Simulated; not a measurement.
**CrCuO2: magnetic orders on one cell**

Which pattern of moments lies lowest in CrCuO2 with PBE? It is held at the cell as deposited in COD.

Method: DFT, PBE, plane waves, PAW.

## (1) The structure to begin with

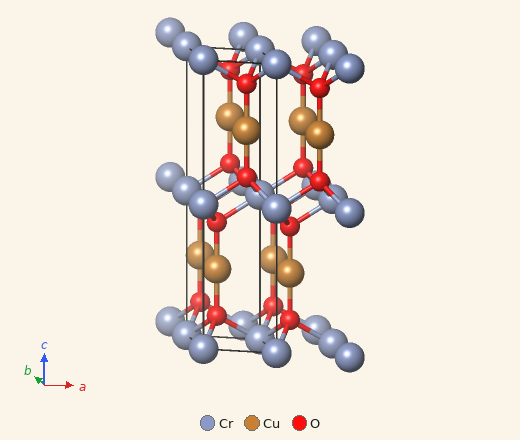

Start, viewed slightly off an axis; chromium light blue, copper orange, oxygen red. 2×2×1 cells are drawn. Atoms on the faces are drawn again on the opposite ones.

As a file:

```
CELL_PARAMETERS angstrom
2.97400 0.00000 0.00000
-1.48700 2.57556 0.00000
0.00000 0.00000 11.40000
ATOMIC_POSITIONS crystal
Cr 0.00000 0.00000 0.00000
Cr 0.00000 0.00000 0.50000
Cu 0.33333 0.66667 0.25000
Cu 0.66667 0.33333 0.75000
O 0.33333 0.66667 0.08810
O 0.66667 0.33333 0.58810
O 0.33333 0.66667 0.41190
O 0.66667 0.33333 0.91190
```

## (2) Start: parallel

File input.yaml:

```yaml
crystal:
  lattice:
    - [2.974, 0.0, 0.0]
    - [-1.487, 2.57555955, 0.0]
    - [0.0, 0.0, 11.4]
  atoms:
    - { symbol: Cr, position: [0.0, 0.0, 0.0], spin: 3.0 }
    - { symbol: Cr, position: [0.0, 0.0, 0.5], spin: 3.0 }
    - { symbol: Cu, position: [0.33333333, 0.66666667, 0.25] }
    - { symbol: Cu, position: [0.66666667, 0.33333333, 0.75] }
    - { symbol: O, position: [0.33333333, 0.66666667, 0.0881] }
    - { symbol: O, position: [0.66666667, 0.33333333, 0.5881] }
    - { symbol: O, position: [0.33333333, 0.66666667, 0.4119] }
    - { symbol: O, position: [0.66666667, 0.33333333, 0.9119] }
  symmetry: { tolerance: 0.0003 }
hamiltonian:
  xc: pbe
  pseudopotentials: { kind: paw, paw: { folder: soft_1 } }
basis:
  ecutwfc: 420
magnetization:
  spin_polarized: true
scf:
  occupations: { method: fermi_dirac, width: 0.05 }
kpoints:
  mp_grid: { grid: [11, 11, 3], shift: [0, 0, 0] }
output:
  forces: true
  stress: true
  eigenvalues: true
```

Command:

```console
dft run input.yaml --threads 2 --pin off --max-ram 5120MiB --backend cpu --events-out ev --progress --plain --runs-dir out
```

Log (excerpt; [...] marks lines left out):

```text
[...]
Pseudopotentials: kind: paw
Pseudopotential: Cr, paw, valence charge 14, recommended cutoff 420 eV (normal), <dir>
Pseudopotential: Cu, paw, valence charge 19, recommended cutoff 420 eV (normal), <dir>
Pseudopotential: O, paw, valence charge 6, recommended cutoff 420 eV (normal), <dir>
Functional definition: PBE
[...]
Crystal: 8 atoms, lattice volume = 87.321 Å³
Basis set: ecut = 420 eV, 1683 PW (Γ), exchange–correlation on 40×40×160 points (8 copies of the dense FFT grid, shifted against one another)
Bands: 58, of which v1, the nominal top of the filled ones, is band 45 counted from 1 (44 counted from 0)
Symmetry: 24 space group operations
Space group: P63/mmc (ITA 194), of the structure as read, at distance tolerance 1.3e-3 Å
Magnetic group: BNS 194.263 (UNI 1493), of the structure as read, at distance tolerance 1.3e-3 Å
k-points: 32 of 363
[...]
Starting moments: Σ|m| = 6 μB on 2 of 8 sites
[...]
SCF iter   1: F=—  HF=-22276.887318 eV  |F-HF|=—  |Δ(HF+E_count)|=         —  Δρ=4.57e-2 (↑4.57e-2 ↓3.90e-2)  dr2=1.88e0  dr2_m=7.29e-1  M=6.000 μB ∫|m|=6.133 μB  β_m=0.30  ethr=2.08e-3  ⟨swp⟩=1.2  Hψ=15648  notcnv=0
[...]
spin=Collinear: Resta preconditioning applied to the charge; magnetization (m = ρ↑ − ρ↓) channel mixes plain (no charge-response kernel on spin).
[...]
SCF iter  12: F=-22277.040623 eV  HF=-22277.040623 eV  |F-HF|=9.85e-9  |Δ(HF+E_count)|=   1.77e-8  Δρ=2.33e-6 (↑2.33e-6 ↓1.52e-6)  dr2=1.36e-8  dr2_m=2.40e-10  M=6.000 μB ∫|m|=6.095 μB  ethr=6.05e-11  ⟨swp⟩=7.1  Hψ=13205  notcnv=0
[...]
WARN: an SCF from antiferromagnetic starting moments (-3.00, 3.00, 0.00, 0.00, 0.00, 0.00, 0.00, 0.00 Bohr magnetons, atom by atom) was not made, by what the run has read of turns of its moments that order reads lower: the deck asks for what bars it, or types moments that do [...]
SCF converged after 12 iterations
Magnetization: 6.0000 μB (48.0000 up, 42.0000 down)
Absolute magnetization: 6.1046 μB (∫|ρ↑−ρ↓|, with the PAW one-centre terms)
Spin contamination: 0.0406 ħ² per cell (⟨S²⟩ above its minimum at these occupations)
[...]
Free energy (F): -22277.040623 eV
[...]
E sigma→0 (E₀):  -22277.040623 eV
Entropy (-TS):   -0.000001 eV (-0.000 meV/atom)
Fermi energy:    12.334272 eV
[...]
--- Forces (eV/Å), atoms counted from 1 ---
  atom   1  Cr     0.00000000    -0.00000000     0.00000000
  atom   2  Cr     0.00000000    -0.00000000     0.00000000
  atom   3  Cu     0.00000000     0.00000000     0.00000000
  atom   4  Cu     0.00000000    -0.00000000    -0.00000000
  atom   5  O      0.00000000    -0.00000000    -0.03238814
  atom   6  O      0.00000000     0.00000000    -0.03238814
  atom   7  O      0.00000000    -0.00000000     0.03238814
  atom   8  O      0.00000000     0.00000000     0.03238814
[...]
--- Stress (GPa, compression-positive) ---
        4.230046       0.000000      -0.000000
        0.000000       4.230046      -0.000000
       -0.000000      -0.000000       3.787851
  P = ⅓ Tr σ = 4.0826 GPa (40.826 kbar)
--- Band table (eV; the first three rows and the last of 64) ---
[...]
```

It took 11 s on 2 threads of Intel Xeon 6975P-C (Granite Rapids), shared host; peak memory 0.58 GiB.

## (3) Start: signs +−

input.yaml, as its differences from that of step 2:

```diff
@@ -7,3 +7,3 @@
     - { symbol: Cr, position: [0.0, 0.0, 0.0], spin: 3.0 }
-    - { symbol: Cr, position: [0.0, 0.0, 0.5], spin: 3.0 }
+    - { symbol: Cr, position: [0.0, 0.0, 0.5], spin: -3.0 }
     - { symbol: Cu, position: [0.33333333, 0.66666667, 0.25] }
```

Command:

```console
dft run input.yaml --threads 2 --pin off --max-ram 5120MiB --backend cpu --events-out ev --progress --plain --runs-dir out
```

Log (excerpt; [...] marks lines left out):

```text
[...]
[... 5 set-up lines as earlier in the session ...]
[...]
Crystal: 8 atoms, lattice volume = 87.321 Å³
Basis set: ecut = 420 eV, 1683 PW (Γ), exchange–correlation on 40×40×160 points (8 copies of the dense FFT grid, shifted against one another)
Bands: 58, of which v1, the nominal top of the filled ones, is band 45 counted from 1 (44 counted from 0)
Symmetry: 12 space group operations
Space group: P-3m1 (ITA 164), of the structure as read, at distance tolerance 1.3e-3 Å
Magnetic group: BNS 194.269 (UNI 1499), of the structure as read, at distance tolerance 1.3e-3 Å
k-points: 42 of 363
[...]
Spin contamination: 3.0288 ħ² per cell (⟨S²⟩ above its minimum at these occupations)
[...]
Free energy (F): -22277.045495 eV
[...]
E sigma→0 (E₀):  -22277.045495 eV
Entropy (-TS):   -0.000000 eV (-0.000 meV/atom)
Fermi energy:    12.318697 eV
[...]
--- Forces (eV/Å), atoms counted from 1 ---
  atom   1  Cr    -0.00000000    -0.00000000     0.00000000
  atom   2  Cr     0.00000000     0.00000000     0.00000000
  atom   3  Cu     0.00000000     0.00000000     0.00000004
  atom   4  Cu    -0.00000000    -0.00000000    -0.00000004
  atom   5  O      0.00000000    -0.00000000    -0.04958989
  atom   6  O      0.00000000     0.00000000    -0.04959001
  atom   7  O      0.00000000    -0.00000000     0.04959001
  atom   8  O      0.00000000     0.00000000     0.04958989
[...]
--- Stress (GPa, compression-positive) ---
        3.989704       0.000000      -0.000000
        0.000000       3.989704      -0.000000
       -0.000000      -0.000000       4.001118
  P = ⅓ Tr σ = 3.9935 GPa (39.935 kbar)
--- Band table (eV; the first three rows and the last of 84) ---
[...]
```

Run time: 12 s. Hardware: 2 threads of Intel Xeon 6975P-C (Granite Rapids), shared host; peak memory 0.65 GiB.

## (4) Start: no spin

input.yaml, as its differences from that of step 3:

```diff
@@ -6,4 +6,4 @@
   atoms:
-    - { symbol: Cr, position: [0.0, 0.0, 0.0], spin: 3.0 }
-    - { symbol: Cr, position: [0.0, 0.0, 0.5], spin: -3.0 }
+    - { symbol: Cr, position: [0.0, 0.0, 0.0] }
+    - { symbol: Cr, position: [0.0, 0.0, 0.5] }
     - { symbol: Cu, position: [0.33333333, 0.66666667, 0.25] }
@@ -21,3 +21,3 @@
 magnetization:
-  spin_polarized: true
+  spin_polarized: false
 scf:
```

Command:

```console
dft run input.yaml --threads 2 --pin off --max-ram 5120MiB --backend cpu --events-out ev --progress --plain --runs-dir out
```

Log (excerpt; [...] marks lines left out):

```text
[...]
[... 5 set-up lines as earlier in the session ...]
[...]
Crystal: 8 atoms, lattice volume = 87.321 Å³
Basis set: ecut = 420 eV, 1683 PW (Γ), exchange–correlation on 40×40×160 points (8 copies of the dense FFT grid, shifted against one another)
Bands: 54, of which v1, the nominal top of the filled ones, is band 45 counted from 1 (44 counted from 0)
[... 2 set-up lines as earlier in the session ...]
k-points: 32 of 363
[...]
SCF converged after 12 iterations
Free energy (F): -22274.398741 eV
[...]
E sigma→0 (E₀):  -22274.355379 eV
Entropy (-TS):   -0.086725 eV (-10.841 meV/atom)
Fermi energy:    12.209507 eV
[...]
--- Forces (eV/Å), atoms counted from 1 ---
  atom   1  Cr    -0.00000000     0.00000000     0.00000000
  atom   2  Cr    -0.00000000    -0.00000000     0.00000000
  atom   3  Cu     0.00000000     0.00000000     0.00000000
  atom   4  Cu    -0.00000000    -0.00000000    -0.00000000
  atom   5  O      0.00000000    -0.00000000     0.37592355
  atom   6  O     -0.00000000     0.00000000     0.37592355
  atom   7  O     -0.00000000    -0.00000000    -0.37592355
  atom   8  O     -0.00000000     0.00000000    -0.37592355
[...]
--- Stress (GPa, compression-positive) ---
       -9.864832       0.000000      -0.000000
        0.000000      -9.864832      -0.000000
       -0.000000      -0.000000       8.396350
  P = ⅓ Tr σ = -3.7778 GPa (-37.778 kbar)
--- Band table (eV; the first three rows and the last of 32) ---
[...]
```

Run time: 3 s. Hardware: 2 threads of Intel Xeon 6975P-C (Granite Rapids), shared host; peak memory 0.5 GiB.

## (5) Results

Signs and moments follow the atoms Cr1, Cr2; moments are those inside the atoms' spheres.

| pattern at the start | moments at the end (μB) | net moment (μB/cell) | above the lowest (meV/atom) | gap on the mesh (eV) | pressure (GPa) |
| --- | --- | --- | --- | --- | --- |
| parallel | +2.40, +2.40 | 6.00 | 0.6 | 1.18 | 4.1 |
| signs +− | +2.39, -2.39 | 0.00 | 0.0 | 1.30 | 4.0 |
| no spin | none | 0.00 | 336.3 | 0.00 | -3.8 |

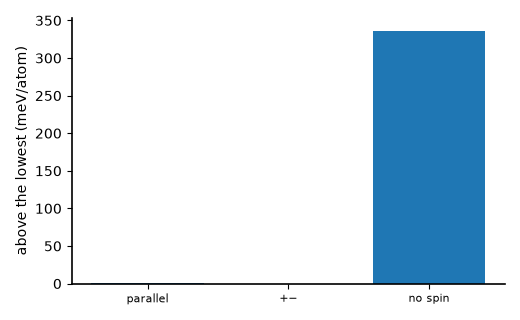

Energy of each end state above the lowest.

What this shows: The lowest end, reached from «signs +−», has moments +2.39, -2.39 μB; the next state with moments, from «parallel», lies 0.6 meV/atom higher, too little to settle the order. Letting moments form gains 336 meV/atom against the run without spin. A gap opens in «parallel», «signs +−» alone. The lowest state stands under 4.0 GPa at this fixed cell, so relaxing could change the energy differences. Only collinear patterns that fit this cell were tried.
